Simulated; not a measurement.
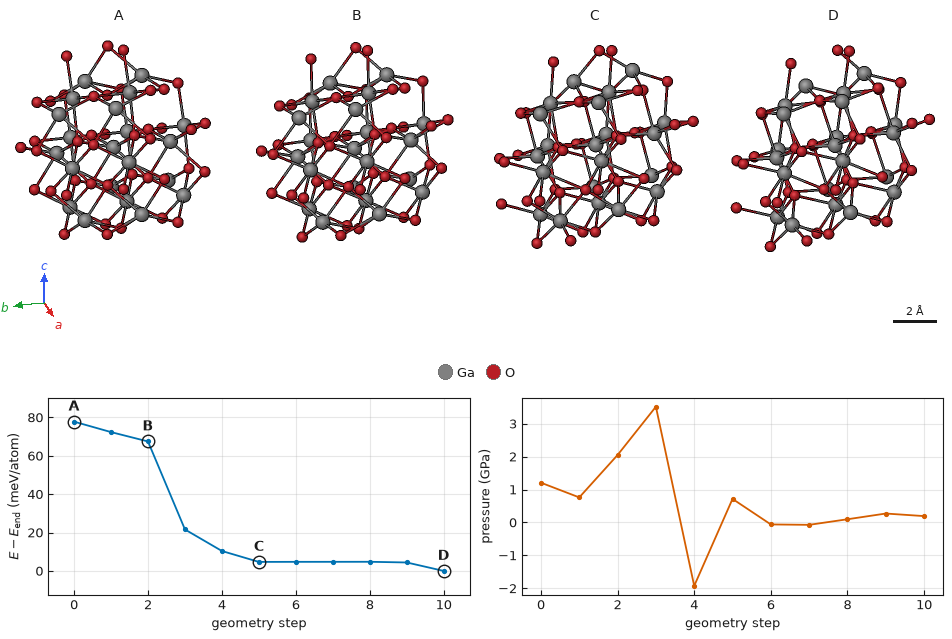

Frames of a relaxation of a crystal of Ga2O3 (set up in P1), marked on the history of the run. The picture is a ball-and-stick view of the atoms within 5.0 Å of the atom that moves most (axes of the larger cell on standard axes (2 times the calculation's cell)), seen from a free direction.

Case: all atoms moved at random, sigma 0.02 Å for each component; relaxed back.

Method: DFT LDA, scalar-relativistic, plane waves, PAW. Settings: plane-wave cutoff 420 eV; k-point mesh 8 × 8 × 4; occupations gaussian; smearing width 0.05 eV; no spin polarisation; cell and atoms relaxed; force threshold 0.01 eV/Å; at most 80 steps.

What happens along the run?

The run was cut off at its time limit before the relaxation converged, so the last structure is only a point on the way. The energy falls by 77.8 meV per atom in 10 geometry steps. The largest force component goes from 0.78 to 0.15 eV/Å. Pressure: 1.21 GPa at the start and 0.19 GPa at the end. The largest moves relative to the cell, 0.43 Å, are those of Ga atoms. Largest moves by element: Ga 0.43 Å, O 0.40 Å. Cell: a 9.183 → 9.457 Å (+3.0 %), b 2.763 → 2.891 Å (+4.6 %), c 7.052 → 6.997 Å (−0.8 %), α 90.0° → 100.7°, β 90.0° → 90.5°, γ 90.0° → 84.5°. Volume +4.6 %. Among the contacts that change: Ga–O 2.161 → 3.141 Å, Ga–O 1.929 → 2.694 Å, Ga–O 2.138 → 2.728 Å, Ga–O 2.126 → 2.686 Å. New near contacts form, among them: Ga–O (2.52 → 2.08 Å). Near contacts open, among them: Ga–O (1.93 → 2.69 Å), Ga–O (2.16 → 3.14 Å). Among the angles between lasting bonds that change: Ga–O–Ga 159.9° → 127.9°, Ga–O–Ga 108.4° → 140.2°, O–Ga–O 141.6° → 111.3°. The space group stays P1 (No. 1). The run took 8.3 min on 2 threads of Arm Neoverse V2, with other jobs on the host, peak memory 0.71 GiB. From step 0 to 2: an O atom moves most (0.15 Å), volume −0.4 %, energy −10.3 meV per atom. From step 2 to 5: Ga atoms move most (0.32 Å), volume +2.7 %, energy −62.8 meV per atom. From step 5 to 10: a Ga atom moves most (0.25 Å), volume +2.3 %, energy −4.7 meV per atom.

| step | E − E(0), meV/atom | largest force component, eV/Å | pressure, GPa | volume, Å³/atom |
| --- | --- | --- | --- | --- |
| 0 | 0.00 | 0.7822 | 1.21 | 8.945 |
| 1 | -5.45 | 0.3695 | 0.76 | 8.942 |
| 2 | -10.33 | 0.9264 | 2.05 | 8.908 |
| 3 | -56.20 | 0.2967 | 3.52 | 9.057 |
| 4 | -67.43 | 0.1671 | -1.92 | 9.269 |
| 5 | -73.11 | 0.0503 | 0.72 | 9.149 |
| 6 | -73.07 | 0.0163 | -0.06 | 9.170 |
| 7 | -73.06 | 0.0133 | -0.07 | 9.172 |
| 8 | -73.04 | 0.0163 | 0.10 | 9.179 |
| 9 | -73.40 | 0.0507 | 0.27 | 9.204 |
| 10 | -77.81 | 0.1536 | 0.19 | 9.356 |
